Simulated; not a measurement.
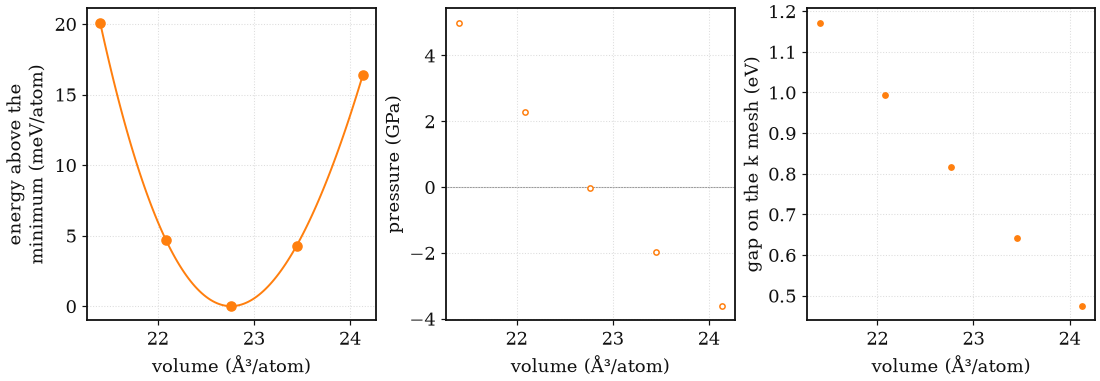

Method: third-order Birch-Murnaghan fit to density functional energies at scaled volumes of the given relaxed cell, shape and atoms relaxed at each volume (as far as symmetry leaves them free); energies count from the fitted minimum; plane waves with PAW datasets, Γ-centred k mesh. Level: PBEsol, no spin polarisation.

| setting | value |
| --- | --- |
| wave cutoff | 420 eV |
| k mesh | 12×12×12 |
| occupations | Gaussian |
| smearing width | 0.02 eV |

Cell as given: a = 6.941 Å, b = 6.941 Å, c = 6.941 Å, α = 33.56°, β = 33.56°, γ = 33.56°; 4 atoms.

Energy above the minimum, pressure and gap on the k mesh against volume for AlGaAs₂, space group R3m (No. 160).

A third-order Birch–Murnaghan fit gives V0 = 22.76 Å³/atom, B0 = 70.6 GPa and B′ = 4.5. The energy above the minimum is 20.1 meV/atom at volume 21.401 Å³/atom and 16.4 meV/atom at 24.133 Å³/atom; the lowest computed point is at volume 22.767 Å³/atom (0.0 meV/atom). The pressure falls from 5.00 GPa at volume 21.401 Å³/atom to −3.62 GPa at 24.133 Å³/atom, and changes sign near 22.76 Å³/atom. The gap on the k mesh stays open and runs from 1.172 eV at volume 21.401 Å³/atom to 0.474 eV at 24.133 Å³/atom.

Keep in mind: a crossing between the sampled k points may be missed.

One of the inputs:
```
crystal:
  lattice:
    - [2.0056614335, 1.1579691685, 6.5458783057]
    - [-2.0056614335, 1.1579691685, 6.5458783057]
    - [0.0, -2.3159383371, 6.5458783057]
  atoms:
    - { symbol: Al, position: [0.99975888, 0.99975888, 0.99975888] }
    - { symbol: Ga, position: [0.50012895, 0.50012895, 0.50012895] }
    - { symbol: As, position: [0.12484424, 0.12484424, 0.12484424] }
    - { symbol: As, position: [0.62526893, 0.62526893, 0.62526893] }
basis:
  ecutwfc: 420
kpoints:
  mp_grid: { grid: [12, 12, 12] }
hamiltonian:
  xc: pbesol
scf:
  occupations: { method: gaussian, width: 0.02 }
output:
  forces: true
  stress: true
  eigenvalues: true
relax:
  adjacent_minimum: "off"
  f_tol: 0.005
  max_steps: 80
  cell: { stress_tol: 0.05 }
```

Run as:
```bash
dft run input.yaml --threads 1 --pin off --max-ram 2560MiB --backend cpu --events-out ev --progress --plain --runs-dir out
```

Run times: 4 of the runs behind this (PBEsol fixed-volume relaxation; inputs of 4 atoms) took 63 s to 1.7 min of wall time each, on one thread of Intel Xeon Platinum 8488C (Sapphire Rapids). The hosts were shared, and the program was a development build.
